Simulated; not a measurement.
Consider ScGa₁₅P₁₆ (cell with a defect).

Input file:

```
crystal:
  lattice:
    - [5.4384489087, -5.4384489087, 5.4384489087]
    - [-5.4384489087, 5.4384489087, 5.4384489087]
    - [-5.4384489087, -5.4384489087, -5.4384489087]
  atoms:
    - { symbol: Sc, position: [0.25, 0.25, 0.5] }
    - { symbol: Ga, position: [0.5, 0.25, 0.25] }
    - { symbol: Ga, position: [0.75, 0.25, 0.0] }
    - { symbol: Ga, position: [0.0, 0.5, 0.5] }
    - { symbol: Ga, position: [0.25, 0.5, 0.25] }
    - { symbol: Ga, position: [0.0, 0.25, 0.75] }
    - { symbol: Ga, position: [0.75, 0.75, 0.5] }
    - { symbol: Ga, position: [0.5, 0.5, 0.0] }
    - { symbol: Ga, position: [0.75, 0.5, 0.75] }
    - { symbol: Ga, position: [0.0, 0.75, 0.25] }
    - { symbol: Ga, position: [0.5, 0.0, 0.5] }
    - { symbol: Ga, position: [0.25, 0.75, 0.0] }
    - { symbol: Ga, position: [0.75, 0.0, 0.25] }
    - { symbol: Ga, position: [0.5, 0.75, 0.75] }
    - { symbol: Ga, position: [0.0, 0.0, 0.0] }
    - { symbol: Ga, position: [0.25, 0.0, 0.75] }
    - { symbol: P, position: [0.25, 0.0, 0.5] }
    - { symbol: P, position: [0.5, 0.0, 0.25] }
    - { symbol: P, position: [0.75, 0.0, 0.0] }
    - { symbol: P, position: [0.0, 0.25, 0.5] }
    - { symbol: P, position: [0.25, 0.25, 0.25] }
    - { symbol: P, position: [0.0, 0.0, 0.75] }
    - { symbol: P, position: [0.75, 0.5, 0.5] }
    - { symbol: P, position: [0.5, 0.25, 0.0] }
    - { symbol: P, position: [0.75, 0.25, 0.75] }
    - { symbol: P, position: [0.0, 0.5, 0.25] }
    - { symbol: P, position: [0.5, 0.75, 0.5] }
    - { symbol: P, position: [0.25, 0.5, 0.0] }
    - { symbol: P, position: [0.75, 0.75, 0.25] }
    - { symbol: P, position: [0.5, 0.5, 0.75] }
    - { symbol: P, position: [0.0, 0.75, 0.0] }
    - { symbol: P, position: [0.25, 0.75, 0.75] }
  host:
    lattice:
      - [0.0, 2.7192244544, 2.7192244544]
      - [2.7192244544, 0.0, 2.7192244544]
      - [2.7192244544, 2.7192244544, 0.0]
    atoms:
      - { symbol: Ga, position: [0.0, 0.0, 0.0] }
      - { symbol: P, position: [0.25, 0.25, 0.25] }
basis:
  ecutwfc: 420
  xc_grid: 2
kpoints:
  mp_grid: { grid: [2, 2, 2], shift: [0.5, 0.5, 0.5] }
hamiltonian:
  xc: pbesol
scf:
  occupations: { method: gaussian, width: 0.02 }
output:
  forces: true
  stress: false
  eigenvalues: true
  charged_corrections: { defect_position: [0.25, 0.25, 0.5] }
  write_density: true
  write_potential: true
  elf: true
  volumetric_format: npy
relax:
  adjacent_minimum: "off"
  f_tol: 0.03
  max_steps: 40
```

Run with:

```sh
dft run input.yaml --threads 8 --pin off --max-ram 16384MiB --backend cpu --events-out ev --progress --plain --runs-dir out
```

The fields are those of the run's last geometry, not of the input's.

Method: DFT PBEsol, scalar-relativistic, plane waves, PAW.

Q: What can the converged valence pseudo-density and electron localisation function tell about the bonding?

A: Ga–P (2.34 Å): ρ at the midpoint is about 0.55 e/Å³; the ELF peaks at about 0.90 between the atoms, as expected for localised, covalent bonding.
Sc–P (2.50 Å): ρ at the midpoint is about 0.46 e/Å³; the ELF peaks at about 0.95 in the valence shell of P, 0.7 Å from its nucleus, and is about 0.65 at the midpoint.

Q: Does the calculation make it a metal, or give it a gap?

A: It is gapped, with a Kohn–Sham gap of 2.0 eV on the k-point mesh (the band edges may lie off the mesh, which would make the gap smaller).

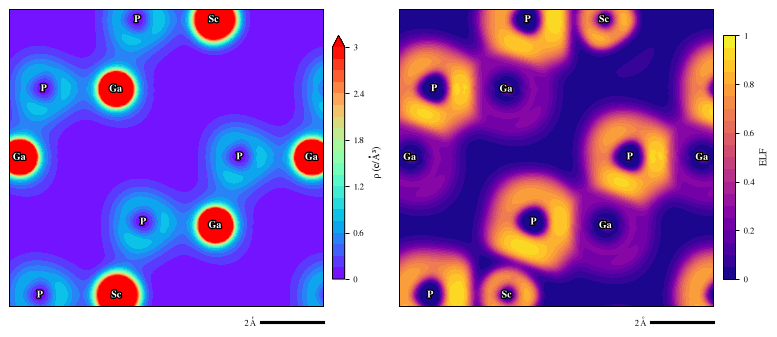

Computed valence pseudo-density and electron localisation function on the (011̄) plane of the calculation cell, in this order. 

The density is the valence pseudo-density of a PAW calculation; it isn't the true density close to the nuclei.

Timing: the PBEsol relaxation behind this (32 atoms in its input) needed 23 s of wall time on 8 threads of Arm Neoverse V1, with a peak memory of 1.5 GiB. The machine was shared with other jobs. The program was a development build.
